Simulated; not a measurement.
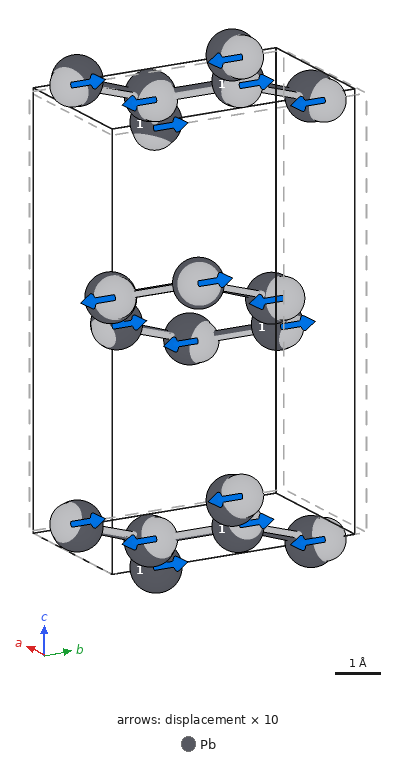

A symmetric starting cell of Pb (made from another compound by putting Pb in place of C), drawn pale, and a changed version of it, drawn solid. The blue arrows show how the atoms are displaced (without the part that the change of the cell carries along), magnified 10 times. Besides, the cell is strained by +1.4 % along c and −4.6 % across it (volume −7.7 %). Style: ball-and-stick. Shown: the conventional cell (4 times the calculation's cell), from a free direction. Lengths and directions refer to the drawn axes.

Method: DFT PBEsol, scalar-relativistic, plane waves, PAW. (plane-wave cutoff 420 eV; k-point mesh 14 × 14 × 14; occupations gaussian; smearing width 0.1 eV; no spin polarisation)

> Describe the displacements and the computed response.

Atoms are displaced by 0.09 Å relative to the cell. No relaxation follows. The starting cell wasn't computed here and needn't be at equilibrium, so the pressure needn't be due to the change alone. Some distances before and after: Pb–Pb 2.202 → 2.018 to 2.279 Å. The space group stays Fmmm (No. 69). The pressure is 138.5 GPa (not all of it need come from the change, since the unchanged cell can be under pressure at this level too). The principal stresses (compression positive) are 271.7 GPa along a, 144.7 GPa along b, −0.7 GPa along c. The largest forces, 14 eV/Å, act on 2 Pb atoms of the calculation's cell. The forces point straight back along the displacements (cosine −1.00).

The PBEsol single point behind this (2 atoms in its input) took 47 s of wall time on one thread (processor not recorded). The program was a development build.
